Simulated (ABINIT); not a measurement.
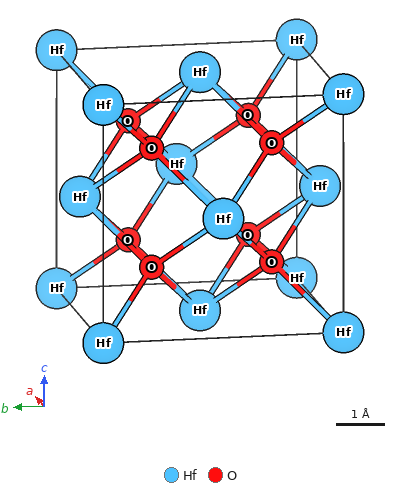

Figure 1. The structure (ball-and-stick view of the cell 4 times as large as that of the calculation, set on its symmetry axes, seen at an oblique angle). An atom can appear more than once, as a periodic image. Near neighbours in the periodic cell (some may lie outside the picture): Hf has 8 O at 2.21 Å; O has 4 Hf at 2.21 Å.

**Single-point calculation of HfO$_{2}$**

The run: single-point calculation of HfO$_{2}$ (Fm-3m, 3 atoms in the cell). Method and program: Kohn-Sham DFT of a periodic cell, r2SCAN, JTH PAW PBE v2.0, no spin polarisation (ABINIT 10.8.3).

The structure derives from an entry of the Crystallography Open Database.

## Input
```
# Pseudopotentials
pp_dirpath "./"
pseudos "Hf.GGA_PBE-JTH.xml, O.GGA_PBE-JTH.xml"

# Structure
acell 6.8348581746 6.8348581746 6.8348581746
rprim
     0.0000000000     0.7071067812     0.7071067812
     0.7071067812     0.0000000000     0.7071067812
     0.7071067812     0.7071067812     0.0000000000
ntypat 2
znucl 72 8
natom 3
typat 1 2 2
xcart
     0.0000000000     0.0000000000     0.0000000000
     3.8362500000     3.8362500000     3.8362500000
     1.2787500000     1.2787500000     1.2787500000 Angstrom

# Plane-wave basis
ecut 761.918815 eV
pawecutdg 75.6

# k points
kptopt 1
ngkpt 9 9 9
nshiftk 1
shiftk 0.0 0.0 0.0

# Exchange and correlation
ixc -497498
usekden 1
pawxcdev 0

# Bands and occupations
nband 16
occopt 4
tsmear 0.05 eV

# SCF cycle
nstep 100
tolvrs 1.0e-7

# Output
iomode 3
prtwf 0
prtden 0
prteig 0
prtebands 0
enunit 2
```

Command:
```bash
abinit run.abi > log 2>&1
```

## Log
```
.Version 10.8.3 of ABINIT
 Symmetries : space group Fm -3 m (#225); Bravais cF (face-center cubic)
================================================================================
 Values of the parameters that define the memory need of the present run
     intxc =       0    ionmov =       0      iscf =      17    lmnmax =      18
     lnmax =       6     mgfft =      36  mpssoang =       3    mqgrid =    3001
     natom =       3  nloc_mem =       2    nspden =       1   nspinor =       1
    nsppol =       1      nsym =      48    n1xccc =       1    ntypat =       2
    occopt =       4   xclevel =       2
       mpw =        1609          nfft =       46656          nkpt =          35
 PAW method is used; the additional fine FFT grid is defined by:
   mgfftf=        54    nfftf =    157464
================================================================================
================================================================================

--------------------------------------------------------------------------------
------------- Echo of variables that govern the present computation ------------
--------------------------------------------------------------------------------
 -outvars: echo values of preprocessed input variables --------
            acell      6.8348581746E+00  6.8348581746E+00  6.8348581746E+00 Bohr
              amu      1.78490000E+02  1.59994000E+01
             ecut      2.80000000E+01 Hartree
           enunit           2
              ixc     -497498
         kptrlatt        9    0    0      0    9    0      0    0    9
          kptrlen      6.15137236E+01
            natom           3
            nband          16
            ngfft          36      36      36
          ngfftdg          54      54      54
             nkpt          35
            nstep         100
             nsym          48
           ntypat           2
           occopt           4
        pawecutdg      7.56000000E+01 Hartree
         pawxcdev           0
           prtden           0
        prtebands           0
           prteig           0
          prtkden           1
            prtwf           0
            rprim      0.0000000000E+00  7.0710678120E-01  7.0710678120E-01
                       7.0710678120E-01  0.0000000000E+00  7.0710678120E-01
                       7.0710678120E-01  7.0710678120E-01  0.0000000000E+00
          spgroup         225
           tolvrs      1.00000000E-07
           tsmear      1.83746611E-03 Hartree
            typat      1  2  2
          usekden           1
           useylm           1
           xangst      0.0000000000E+00  0.0000000000E+00  0.0000000000E+00
                       3.8362499975E+00  3.8362499975E+00  3.8362499975E+00
                       1.2787499992E+00  1.2787499992E+00  1.2787499992E+00
            xcart      0.0000000000E+00  0.0000000000E+00  0.0000000000E+00
                       7.2494618457E+00  7.2494618457E+00  7.2494618457E+00
                       2.4164872819E+00  2.4164872819E+00  2.4164872819E+00
             xred      0.0000000000E+00  0.0000000000E+00  0.0000000000E+00
                       7.5000000000E-01  7.5000000000E-01  7.5000000000E-01
                       2.5000000000E-01  2.5000000000E-01  2.5000000000E-01
            znucl       72.00000    8.00000

================================================================================

 chkinp: Checking input parameters for consistency.

================================================================================
== DATASET  1 ==================================================================

--- !DatasetInfo
iteration_state: {dtset: 1, }
dimensions: {natom: 3, nkpt: 35, mband: 16, nsppol: 1, nspinor: 1, nspden: 1, mpw: 1609, }
cutoff_energies: {ecut:  28.0, pawecutdg:  75.6, }
electrons: {nelect:   2.40000000E+01, charge:   0.00000000E+00, occopt:   4.00000000E+00, tsmear:   1.83746611E-03, }
meta: {optdriver: 0, ionmov: 0, optcell: 0, iscf: 17, paral_kgb: 0, }
...

 Real(R)+Recip(G) space primitive vectors, cartesian coordinates (Bohr,Bohr^-1):
 R(1)=  0.0000000  4.8329746  4.8329746  G(1)= -0.1034560  0.1034560  0.1034560
 R(2)=  4.8329746  0.0000000  4.8329746  G(2)=  0.1034560 -0.1034560  0.1034560
 R(3)=  4.8329746  4.8329746  0.0000000  G(3)=  0.1034560  0.1034560 -0.1034560
 Unit cell volume ucvol=  2.2577379E+02 bohr^3
 Angles (23,13,12)=  6.00000000E+01  6.00000000E+01  6.00000000E+01 degrees

 Coarse grid specifications (used for wave-functions):

 getcut: wavevector=  0.0000  0.0000  0.0000  ngfft=  36  36  36
         ecut(hartree)=     28.000   => boxcut(ratio)=   2.21120

 getcut : COMMENT -
  Note that boxcut > 2.2 ; recall that boxcut=Gcut(box)/Gcut(sphere) = 2
  is sufficient for exact treatment of convolution.
  Such a large boxcut is a waste : you could raise ecut
  e.g. ecut=   34.225968 Hartrees makes boxcut=2

 Fine grid specifications (used for densities):

 getcut: wavevector=  0.0000  0.0000  0.0000  ngfft=  54  54  54
         ecut(hartree)=     75.600   => boxcut(ratio)=   2.01924

--- Pseudopotential description ------------------------------------------------
- pspini: atom type   1  psp file is ./Hf.GGA_PBE-JTH.xml
 Pseudopotential format is: paw10
 basis_size (lnmax)=  6 (lmn_size= 18), orbitals=   0   0   1   1   2   2
 Spheres core radius: rc_sph= 2.41119446
 Shapefunction is SIN type: shapef(r)=[sin(pi*r/rshp)/(pi*r/rshp)]**2
 Radius for shape functions =  2.41119446
 Compensation charge density is not taken into account in XC energy/potential

- pspini: atom type   2  psp file is ./O.GGA_PBE-JTH.xml
 Pseudopotential format is: paw10
 basis_size (lnmax)=  4 (lmn_size=  8), orbitals=   0   0   1   1
 Spheres core radius: rc_sph= 1.41465230
 Shapefunction is SIN type: shapef(r)=[sin(pi*r/rshp)/(pi*r/rshp)]**2
 Radius for shape functions =  1.20231231
 Compensation charge density is not taken into account in XC energy/potential

   2.44829958E+03                                ecore*ucvol(ha*bohr**3)
--------------------------------------------------------------------------------

================================================================================

--- !BeginCycle
iteration_state: {dtset: 1, }
solver: {iscf: 17, nstep: 100, nline: 4, wfoptalg: 10, }
tolerances: {tolvrs: 1.00E-07, }
...

     iter   Etot(hartree)      deltaE(h)  residm     nres2
 ETOT  1  -39.931939039230    -3.993E+01 3.653E+00 3.876E+01
 ETOT  2  -41.346293064533    -1.414E+00 9.722E-02 1.609E+01
 ETOT  3  -41.331708384088     1.458E-02 3.033E-02 1.474E+01
 ETOT  4  -41.345923343364    -1.421E-02 5.303E-03 1.389E+01
 ETOT  5  -41.329771348726     1.615E-02 4.463E-03 4.692E-02
 ETOT  6  -41.330931865546    -1.161E-03 3.627E-03 2.004E-02
 ETOT  7  -41.330946917573    -1.505E-05 1.720E-03 1.861E-02
 ETOT  8  -41.330930915548     1.600E-05 2.489E-03 8.845E-04
 ETOT  9  -41.330931344031    -4.285E-07 8.651E-04 1.978E-04
 ETOT 10  -41.330931328496     1.553E-08 1.151E-03 6.358E-05
 ETOT 11  -41.330931303055     2.544E-08 3.548E-04 2.250E-07
 ETOT 12  -41.330931303675    -6.199E-10 4.435E-04 1.581E-08

 At SCF step   12       nres2   =  1.58E-08 < tolvrs=  1.00E-07 =>converged.

Result for kinetic energy density :

--------------------------------------------------------------------------------
 Total kinetic energy density [Ha/Bohr^3]
)     Maximum=    2.7387E+00  at reduced coord.    0.7407    0.7593    0.7593
)     Minimum=    1.7556E-03  at reduced coord.    0.5000    0.5000    0.5000
   Integrated=    2.0513E+01
--------------------------------------------------------------------------------

 Cartesian components of stress tensor (hartree/bohr^3)
  sigma(1 1)=  4.09269665E-04  sigma(3 2)=  0.00000000E+00
  sigma(2 2)=  4.09269665E-04  sigma(3 1)=  0.00000000E+00
  sigma(3 3)=  4.09269665E-04  sigma(2 1)=  0.00000000E+00

--- !ResultsGS
iteration_state: {dtset: 1, }
comment   : Summary of ground state results
lattice_vectors:
- [  0.0000000,   4.8329746,   4.8329746, ]
- [  4.8329746,   0.0000000,   4.8329746, ]
- [  4.8329746,   4.8329746,   0.0000000, ]
lattice_lengths: [   6.83486,    6.83486,    6.83486, ]
lattice_angles: [ 60.000,  60.000,  60.000, ] # degrees, (23, 13, 12)
lattice_volume:   2.2577379E+02
convergence: {deltae: -6.199E-10, res2:  1.581E-08, residm:  4.435E-04, diffor: null, }
etotal    :  -4.13309313E+01
entropy   :   0.00000000E+00
fermie    :   4.68819822E-02
cartesian_stress_tensor: # hartree/bohr^3
- [  4.09269665E-04,   0.00000000E+00,   0.00000000E+00, ]
- [  0.00000000E+00,   4.09269665E-04,   0.00000000E+00, ]
- [  0.00000000E+00,   0.00000000E+00,   4.09269665E-04, ]
pressure_GPa:  -1.2041E+01
xred      :
- [  0.0000E+00,   0.0000E+00,   0.0000E+00, Hf]
- [  7.5000E-01,   7.5000E-01,   7.5000E-01,  O]
- [  2.5000E-01,   2.5000E-01,   2.5000E-01,  O]
cartesian_forces: # hartree/bohr
- [ -5.80354549E-31,   5.80354549E-31,  -5.80354549E-31, ]
- [ -1.45088637E-30,  -2.90177275E-31,   2.03124092E-30, ]
- [  2.03124092E-30,  -2.90177275E-31,  -1.45088637E-30, ]
force_length_stats: {min:   1.00520357E-30, max:   2.51300891E-30, mean:   2.01040713E-30, }
...

 Integrated electronic density in atomic spheres:
 ------------------------------------------------
 Atom  Sphere_radius  Integrated_density
    1        2.41119          9.30263912
    2        1.41465          4.63230430
    3        1.41465          4.63230430

================================================================================

 ----iterations are completed or convergence reached----

 Mean square residual over all n,k,spin=   38.967E-07; max=  44.348E-05
 reduced coordinates (array xred) for    3 atoms
       0.000000000000      0.000000000000      0.000000000000
       0.750000000000      0.750000000000      0.750000000000
       0.250000000000      0.250000000000      0.250000000000
 rms dE/dt=  6.8704E-30; max dE/dt=  8.4145E-30; dE/dt below (all hartree)
    1       0.000000000000      0.000000000000      0.000000000000
    2      -0.000000000000     -0.000000000000      0.000000000000
    3       0.000000000000     -0.000000000000     -0.000000000000

 cartesian coordinates (angstrom) at end:
    1      0.00000000000000     0.00000000000000     0.00000000000000
    2      3.83624999745262     3.83624999745262     3.83624999745262
    3      1.27874999915087     1.27874999915087     1.27874999915087

 cartesian forces (hartree/bohr) at end:
    1     -0.00000000000000     0.00000000000000    -0.00000000000000
    2     -0.00000000000000    -0.00000000000000     0.00000000000000
    3      0.00000000000000    -0.00000000000000    -0.00000000000000
 frms,max,avg= 1.2311179E-30 2.0312409E-30   0.000E+00  0.000E+00  0.000E+00 h/b

 cartesian forces (eV/Angstrom) at end:
    1     -0.00000000000000     0.00000000000000    -0.00000000000000
    2     -0.00000000000000    -0.00000000000000     0.00000000000000
    3      0.00000000000000    -0.00000000000000    -0.00000000000000
 frms,max,avg= 6.3306628E-29 1.0445061E-28   0.000E+00  0.000E+00  0.000E+00 e/A
 length scales=  6.834858174600  6.834858174600  6.834858174600 bohr
              =  3.616851183299  3.616851183299  3.616851183299 angstroms
 Fermi (or HOMO) energy (hartree) =   0.04688   Average Vxc (hartree)=  -0.45174
 Eigenvalues (hartree) for nkpt=  35  k points:
 kpt#   1, nband= 16, wtk=  0.00137, kpt=  0.0000  0.0000  0.0000 (reduced coord)
  -2.33088   -1.14466   -1.14466   -1.14466   -0.73296   -0.62838   -0.20832   -0.20832
  -0.20832   -0.03762   -0.03762   -0.03762    0.14485    0.14485    0.21474    0.37711
      occupation numbers for kpt#   1
   2.00000    2.00000    2.00000    2.00000    2.00000    2.00000    2.00000    2.00000
   2.00000    2.00000    2.00000    2.00000    0.00000    0.00000    0.00000    0.00000
 prteigrs : prtvol=0 or 1, do not print more k-points.

 Fermi (or HOMO) energy (eV) =   1.27572   Average Vxc (eV)= -12.29257
 Eigenvalues (   eV  ) for nkpt=  35  k points:
 kpt#   1, nband= 16, wtk=  0.00137, kpt=  0.0000  0.0000  0.0000 (reduced coord)
 -63.42658  -31.14786  -31.14786  -31.14786  -19.94481  -17.09915   -5.66875   -5.66875
  -5.66875   -1.02380   -1.02380   -1.02380    3.94158    3.94158    5.84327   10.26172
 prteigrs : prtvol=0 or 1, do not print more k-points.

--- !EnergyTerms
iteration_state     : {dtset: 1, }
comment             : Components of total free energy in Hartree
kinetic             :  2.05133718233845E+01
hartree             :  1.35162468467431E+01
xc                  : -1.44466557036530E+01
Ewald energy        : -6.72333631145653E+01
psp_core            :  1.08440380756538E+01
local_psp           : -2.75447302943941E+01
PAW spherical_terms :  2.30201479570044E+01
internal            : -4.13309444098265E+01
'-kT*entropy'       :  7.25286738022473E-16
total_energy        : -4.13309444098265E+01
total_energy_eV     : -1.12467229224696E+03
...

--- !EnergyTermsDC
iteration_state     : {dtset: 1, }
comment             : '"Double-counting" decomposition of free energy'
band_energy         : -1.57122466066731E+01
Ewald energy        : -6.72333631145653E+01
psp_core            :  1.08440380756538E+01
xc_dc               : -1.58111435951435E+01
PAW spherical_terms :  4.65817839370533E+01
internal            : -4.13309313036747E+01
'-kT*entropy'       :  7.25286738022473E-16
total_energy_dc     : -4.13309313036747E+01
total_energy_dc_eV  : -1.12467193561040E+03
...

--- !EnergyTermsWithPAWCore
iteration_state     : {dtset: 1, }
comment             : 'Components of total free energy, including PAW core contributions'
Total energy        : -1.52297950768493E+04
Total energy DC     : -1.52297950637431E+04
Total energy (eV)   : -4.14423836283286E+05
Total energy DC (eV): -4.14423835926649E+05
...

 Cartesian components of stress tensor (hartree/bohr^3)
  sigma(1 1)=  4.09269665E-04  sigma(3 2)=  0.00000000E+00
  sigma(2 2)=  4.09269665E-04  sigma(3 1)=  0.00000000E+00
  sigma(3 3)=  4.09269665E-04  sigma(2 1)=  0.00000000E+00

-Cartesian components of stress tensor (GPa)         [Pressure= -1.2041E+01 GPa]
- sigma(1 1)=  1.20411293E+01  sigma(3 2)=  0.00000000E+00
- sigma(2 2)=  1.20411293E+01  sigma(3 1)=  0.00000000E+00
- sigma(3 3)=  1.20411293E+01  sigma(2 1)=  0.00000000E+00

== END DATASET(S) ==============================================================
================================================================================

 -outvars: echo values of variables after computation  --------
            acell      6.8348581746E+00  6.8348581746E+00  6.8348581746E+00 Bohr
           etotal     -4.1330931304E+01
            fcart     -5.8035454917E-31  5.8035454917E-31 -5.8035454917E-31
                      -1.4508863729E-30 -2.9017727458E-31  2.0312409221E-30
                       2.0312409221E-30 -2.9017727458E-31 -1.4508863729E-30
            rprim      0.0000000000E+00  7.0710678120E-01  7.0710678120E-01
                       7.0710678120E-01  0.0000000000E+00  7.0710678120E-01
                       7.0710678120E-01  7.0710678120E-01  0.0000000000E+00
           strten      4.0926966520E-04  4.0926966520E-04  4.0926966520E-04
                       0.0000000000E+00  0.0000000000E+00  0.0000000000E+00
           xangst      0.0000000000E+00  0.0000000000E+00  0.0000000000E+00
                       3.8362499975E+00  3.8362499975E+00  3.8362499975E+00
                       1.2787499992E+00  1.2787499992E+00  1.2787499992E+00
             xred      0.0000000000E+00  0.0000000000E+00  0.0000000000E+00
                       7.5000000000E-01  7.5000000000E-01  7.5000000000E-01
                       2.5000000000E-01  2.5000000000E-01  2.5000000000E-01
 Calculation completed.
```

## Summary

```csv
quantity,value
outcome,converged
space group (tolerance 0.01 Å),Fm-3m (225)
electrons treated,24
free energy,−1124.6719 eV
Fermi energy,1.276 eV
gap on the k-point mesh,4.34 eV
pressure,−12.04 GPa
largest force (length of the vector),under 0.001 eV/Å
hardware,"1 thread of Arm Neoverse V1, 24 GiB of memory available, shared host"
wall time,2.5 min
peak memory,0.21 GiB
```

## Remarks

Spin–orbit coupling is left out, which matters for Hf. The cell is under a tension of 12.0 GPa at this level, so it is not at its volume of zero pressure.
